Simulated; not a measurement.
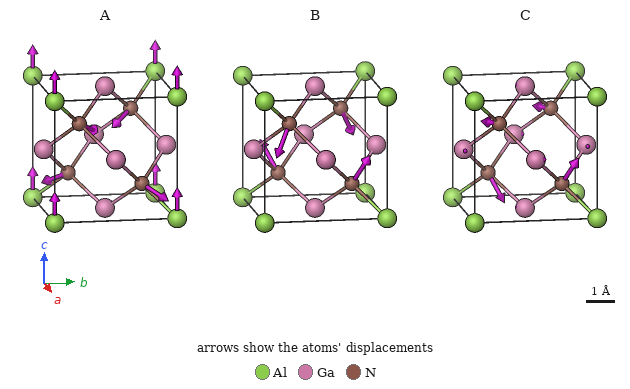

Modes of a crystal of AlGa$_{3}$N$_{4}$, space group P-43m (No. 215), at the zone centre (one member of each degenerate set). The purple arrows are the displacements of the atoms (eigenvector over the root of the mass), of arbitrary overall length and sign. The picture is a ball-and-stick view of the cell of the calculation, seen slightly off an axis.

Computed with an electronic-structure code, DFT r2SCAN, scalar-relativistic, plane waves, PAW.

Frequencies are those without the non-analytic (LO–TO) term.

Q: Give the symmetry species and the selection rules of each.

A: A is T₂, infrared- and Raman-active by symmetry (662 cm⁻¹). B is E, Raman-active by symmetry (692 cm⁻¹). C is T₁, silent by symmetry (neither infrared- nor Raman-active) (607 cm⁻¹).

Timing: a run of the r2SCAN phonon calculation behind this needed 2.9 min of wall time on 2 threads of Arm Neoverse V1, with a peak memory of 1.1 GiB. The host was shared, so the time is rough. The program was a development build.
